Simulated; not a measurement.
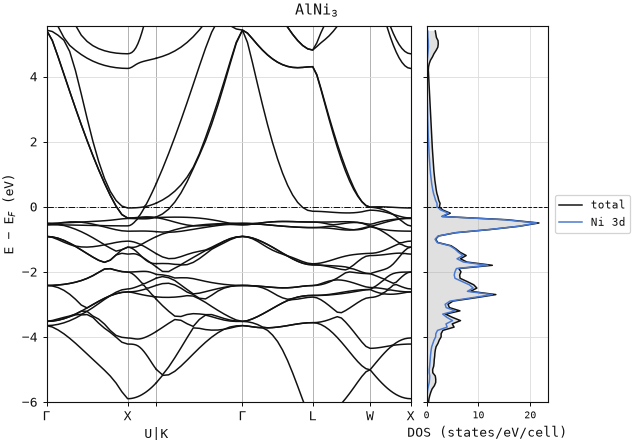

Band structure and density of states. Energies are counted from the Fermi level. The partial curves are projected on Löwdin-orthogonalised atomic shells.

This input was run:

```
crystal:
  lattice:
    - [0.0, 2.7984078661, 2.7984078661]
    - [2.7984078661, 0.0, 2.7984078661]
    - [2.7984078661, 2.7984078661, 0.0]
  atoms:
    - { symbol: Al, position: [0.5, 0.5, 0.5] }
    - { symbol: Ni, position: [0.25, 0.25, 0.25] }
    - { symbol: Ni, position: [0.0, 0.0, 0.0] }
    - { symbol: Ni, position: [0.75, 0.75, 0.75] }
basis:
  ecutwfc: 420
kpoints:
  mp_grid: { grid: [14, 14, 14] }
  band_path:
    path:
      - [[0.0, 0.0, 0.0], [0.5, 0.0, 0.5], [0.625, 0.25, 0.625]]
      - [[0.375, 0.375, 0.75], [0.0, 0.0, 0.0], [0.5, 0.5, 0.5], [0.5, 0.25, 0.75], [0.5, 0.0, 0.5]]
    npoints: 14
hamiltonian:
  xc: pbesol
scf:
  occupations: { method: gaussian, width: 0.1 }
  n_extra_bands: 10
output:
  forces: true
  stress: true
  eigenvalues: true
  populations: true
  dos: { projected: true, de: 0.02, nscf_kmesh: { grid: [21, 21, 21] } }
  bader: true
  write_density: true
  write_potential: true
  elf: true
  volumetric_format: npy
```

Run as:
```bash
dft run input.yaml --threads 1 --pin off --max-ram 2560MiB --backend cpu --events-out ev --progress --plain --runs-dir out
```

Question: Does this material conduct, going by its bands?

Answer: A metal: bands cross the Fermi level along this path.

Question: What is the density of states at the Fermi level?

Answer: The density of states at the Fermi level is about 3 per eV and cell (mean within 0.25 eV), or 0.76 per atom.

Question: What carries the states at the Fermi level?

Answer: By projected weight, the states within 0.3 eV of the Fermi level are Ni 3d (85 %).

Question: Where is the centre of the Ni 3d band?

Answer: Over the range shown, the centre of the Ni 3d weight lies 1.6 eV below the Fermi level, and about 90 % of the shell is filled.

Question: Are there flat bands near the Fermi level?

Answer: 3 bands within 1.5 eV of the Fermi level are narrower than 0.3 eV along the path; they lie between −0.8 and −0.3 eV and signal localised states.

The run has no spin polarisation, so a magnetic state may lie lower.

Timing: a run of the PBEsol single point behind this (4 atoms in its input) took 31 s (wall time) on one thread of AMD EPYC 9R45 (Zen 5), with a peak memory of 0.57 GiB. The host was shared with other jobs. The program was a development build.
